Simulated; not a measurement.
# Two runs on SnO2

System: SnO2 (R-3m, 3 atoms in the cell).
Method of run A: DFT LDA, scalar-relativistic, plane waves, PAW, no spin polarisation.

The structure derives from a Materials Project entry. Text and figures count atoms from 1; the logs count them from 0 in places.

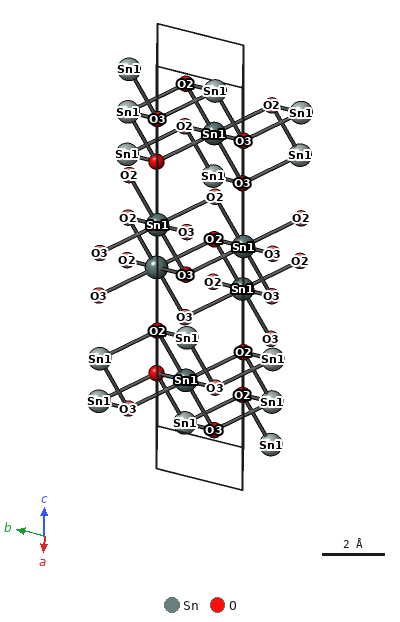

Figure 1. The structure (ball-and-stick view of the cell 3 times as large as that of the calculation, set on its symmetry axes, seen at an oblique angle; neighbours outside the cell are drawn fainter; atoms are numbered from 1 in the order of the input). Near neighbours in the crystal (not all of them lie inside the picture): Sn has 6 O at 2.13 Å; O has 3 Sn at 2.13 Å.

### The input, run A
```yaml
crystal:
  lattice:
    - [1.6170930752, 0.9336291223, 4.800592584]
    - [-1.6170930752, 0.9336291223, 4.800592584]
    - [0.0, -1.8672582446, 4.800592584]
  atoms:
    - { symbol: Sn, position: [0.5, 0.5, 0.5] }
    - { symbol: O, position: [0.23717, 0.23717, 0.23717] }
    - { symbol: O, position: [0.76283, 0.76283, 0.76283] }
basis:
  ecutwfc: 420
kpoints:
  mp_grid: { grid: [12, 12, 12] }
hamiltonian:
  xc: lda
scf:
  occupations: { method: gaussian, width: 0.05 }
output:
  forces: true
  stress: true
  eigenvalues: true
  write_density: true
  write_potential: true
  elf: true
  volumetric_format: npy
```

Launched with:
```bash
dft run input.yaml --threads 1 --pin off --max-ram 1228MiB --backend cpu --events-out ev --progress --plain --runs-dir out
```

Hardware: 1 thread of an Arm (aarch64) CPU, shared host.

### Output, shortened to warnings, some set-up lines, iterations and results (run A)
```
Basis set: ecut = 420 eV, 863 PW (Γ), FFT grids on a1−a2, a2, −a2+a3
Symmetry: 12 space group operations
k-points: 189 of 1728
Initial density: superposition of atomic densities (neutral atoms: chi_scale 0, normalization atom), corrected by the library's trained network
[...]
SCF iter   1: F=—  HF=-6989.508144 eV  |F-HF|=—  |Δ(HF+E_count)|=         —  Δρ=1.70e-2  dr2=1.11e-1  ethr=1.77e-3  ⟨swp⟩=6.0  Hψ=17021  notcnv=0
SCF iter   2: F=—  HF=-6989.485174 eV  |F-HF|=—  |Δ(HF+E_count)|=   2.30e-2  Δρ=1.04e-2  dr2=3.13e-2  ethr=4.28e-4  ⟨swp⟩=2.0  Hψ=6746  notcnv=0
SCF iter   3: F=—  HF=-6989.475764 eV  |F-HF|=—  |Δ(HF+E_count)|=   9.41e-3  Δρ=1.97e-3  dr2=9.17e-4  ethr=1.21e-4  ⟨swp⟩=2.0  Hψ=5146  notcnv=0
SCF iter   4: F=—  HF=-6989.475435 eV  |F-HF|=—  |Δ(HF+E_count)|=   3.29e-4  Δρ=4.56e-4  dr2=3.67e-5  ethr=3.53e-6  ⟨swp⟩=2.3  Hψ=5711  notcnv=0
SCF iter   5: F=—  HF=-6989.475421 eV  |F-HF|=—  |Δ(HF+E_count)|=   1.35e-5  Δρ=3.32e-5  dr2=2.94e-7  ethr=1.41e-7  ⟨swp⟩=2.7  Hψ=4745  notcnv=0
SCF iter   6: F=-6989.475421 eV  HF=-6989.475421 eV  |F-HF|=4.64e-9  |Δ(HF+E_count)|=   3.84e-8  Δρ=1.14e-5  dr2=1.99e-8  ethr=3.85e-10  ⟨swp⟩=10.0  Hψ=23967  notcnv=0
SCF 1 converged in 6 iterations: F = -6989.475421 eV  dr2 = 1.99e-8
SCF converged after 6 iterations
Free energy (F): -6989.475421 eV
Harris-Foulkes:  -6989.475421 eV  (|F-HF|=4.64e-9)
Internal energy: -6989.475421 eV  (E = F + TS)
E sigma→0 (E₀):  -6989.475421 eV
Fermi energy:    6.593541 eV
--- Per-component energies (eV) ---
  E_band       = -141.054140
  E_kinetic    = 535.377653
  E_local      = -1983.106594  (includes V_loc(G=0)·N_el)
  E_nonlocal   = 74.338180
  E_hartree    = 978.315109
  E_xc         = -520.230570
  E_vxc        = -281.079678  (∫ρ·V_xc dr)
  E_paw        = -4298.294633  (= ΣΔE_a)
  E_vpaw       = -443.220559  (= ΣTr[D̂ρ^β])
  E_aug_tail   = 0.004890  (compensation charges beyond the density's cutoff)
  E_ewald      = -1776.498197
  E_core_change = 0.618741  (= ΣΔE_core)
  E_smearing   = -0.000000  (= −TS)
  E_closure    = -0.000000  (closes the sum)
  Σ components = -6989.475421   (vs F -6989.475421, Δ=0.00e0)
--- Forces (eV/Å), atoms counted from 1 ---
  atom   1  Sn     0.00000000     0.00000000     0.00000000
  atom   2  O     -0.00000000    -0.00000000    -0.67582202
  atom   3  O      0.00000000     0.00000000     0.67582202
  max |Σ_I F_I| component: 4.63e-18 eV/Å
--- Stress (GPa, compression-positive) ---
      -10.023921       0.000000      -0.000000
       -0.000000     -10.023921       0.000000
       -0.000000       0.000000      -7.363403
  P = ⅓ Tr σ = -9.1371 GPa (-91.371 kbar)
```

The input of run B differs as follows (lines with − go, lines with + come):
```diff
-  mp_grid: { grid: [12, 12, 12] }
+  mp_grid: { grid: [12, 12, 12], shift: [0.5, 0.5, 0.5] }
+  initial_density: { chi_scale: 0.3 }
-  write_density: true
-  write_potential: true
-  elf: true
-  volumetric_format: npy
```

How does run B compare with run A?

The free energy of run B is 0.01 meV per atom lower, which comes mainly from the change of mesh; a solver setting shouldn't move a converged energy. The gap on the mesh goes from 1.77 to 1.81 eV. The SCF takes 7 iterations against 6. The irreducible k-points go from 189 to 182. The two runs start from different initial densities, which also moves the count.

### Output, shortened to warnings, some set-up lines, iterations and results (run B)
```
Basis set: ecut = 420 eV, 863 PW (Γ), FFT grids on a1−a3, a2−a3, a3
Symmetry: 12 space group operations
k-points: 182 of 1728
Initial density: superposition of atomic densities (chi_scale 0.3, normalization cell, long waves kept (reshape's long-wave potential 0.31 eV rms))
[...]
SCF iter   1: F=—  HF=-6999.626113 eV  |F-HF|=—  |Δ(HF+E_count)|=         —  Δρ=2.59e-1  dr2=3.31e1  ethr=3.10e-3  ⟨swp⟩=6.3  Hψ=17646  notcnv=0
SCF iter   2: F=—  HF=-6993.342137 eV  |F-HF|=—  |Δ(HF+E_count)|=    6.28e0  Δρ=1.82e-1  dr2=1.26e1  ethr=3.10e-3  ⟨swp⟩=4.3  Hψ=10943  notcnv=0
SCF iter   3: F=—  HF=-6989.575239 eV  |F-HF|=—  |Δ(HF+E_count)|=    3.77e0  Δρ=2.32e-2  dr2=1.48e-1  ethr=3.10e-3  ⟨swp⟩=3.4  Hψ=8650  notcnv=0
SCF iter   4: F=—  HF=-6989.483651 eV  |F-HF|=—  |Δ(HF+E_count)|=   9.16e-2  Δρ=6.31e-3  dr2=1.44e-2  ethr=5.70e-4  ⟨swp⟩=2.9  Hψ=6339  notcnv=0
SCF iter   5: F=—  HF=-6989.475443 eV  |F-HF|=—  |Δ(HF+E_count)|=   8.21e-3  Δρ=5.88e-4  dr2=7.55e-5  ethr=5.53e-5  ⟨swp⟩=3.4  Hψ=5985  notcnv=0
SCF iter   6: F=—  HF=-6989.475438 eV  |F-HF|=—  |Δ(HF+E_count)|=   5.00e-6  Δρ=1.67e-4  dr2=2.88e-6  ethr=2.90e-7  ⟨swp⟩=2.8  Hψ=5696  notcnv=0
SCF iter   7: F=-6989.475441 eV  HF=-6989.475441 eV  |F-HF|=4.41e-9  |Δ(HF+E_count)|=   2.46e-6  Δρ=1.41e-5  dr2=6.15e-8  ethr=3.85e-10  ⟨swp⟩=4.9  Hψ=17872  notcnv=0
SCF 1 converged in 7 iterations: F = -6989.475441 eV  dr2 = 6.15e-8
SCF converged after 7 iterations
Free energy (F): -6989.475441 eV
Harris-Foulkes:  -6989.475441 eV  (|F-HF|=4.41e-9)
Internal energy: -6989.475441 eV  (E = F + TS)
E sigma→0 (E₀):  -6989.475441 eV
Fermi energy:    6.606386 eV
--- Per-component energies (eV) ---
  E_band       = -141.058410
  E_kinetic    = 535.376229
  E_local      = -1983.105804  (includes V_loc(G=0)·N_el)
  E_nonlocal   = 74.337979
  E_hartree    = 978.315582
  E_xc         = -520.230545
  E_vxc        = -281.079569  (∫ρ·V_xc dr)
  E_paw        = -4298.294314  (= ΣΔE_a)
  E_vpaw       = -443.222882  (= ΣTr[D̂ρ^β])
  E_aug_tail   = 0.004890  (compensation charges beyond the density's cutoff)
  E_ewald      = -1776.498197
  E_core_change = 0.618741  (= ΣΔE_core)
  E_smearing   = -0.000000  (= −TS)
  E_closure    = 0.000000  (closes the sum)
  Σ components = -6989.475441   (vs F -6989.475441, Δ=0.00e0)
--- Forces (eV/Å), atoms counted from 1 ---
  atom   1  Sn    -0.00000000     0.00000000    -0.00000000
  atom   2  O     -0.00000000    -0.00000000    -0.67579701
  atom   3  O      0.00000000     0.00000000     0.67579701
  max |Σ_I F_I| component: 1.11e-16 eV/Å
--- Stress (GPa, compression-positive) ---
      -10.023133       0.000000      -0.000000
       -0.000000     -10.023133       0.000000
       -0.000000       0.000000      -7.361863
  P = ⅓ Tr σ = -9.1360 GPa (-91.360 kbar)
```

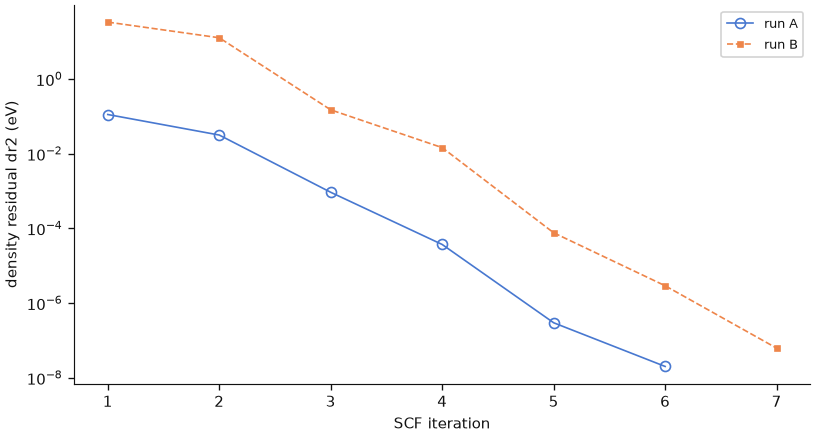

Figure 2. Convergence of the two runs: density residual dr2 against the SCF iteration. Run A takes 6 iterations in all, and run B takes 7.

### The two runs side by side

| quantity | run A | run B |
| --- | --- | --- |
| outcome | converged | converged |
| free energy per atom (eV) | −2329.8251 | −2329.8251 |
| gap on the mesh (eV) | 1.77 | 1.81 |
| pressure (GPa) | −9.14 | −9.14 |
| largest force (eV/Å) | 0.676 | 0.676 |
| SCF iterations | 6 | 7 |
| irreducible k-points | 189 | 182 |
| plane waves at Γ | 863 | 863 |
| wall time (shared host) | 11 s | 10 s |

For both runs: The cell is under a tension of 9.1 GPa at this level, so it is not at its volume of zero pressure.
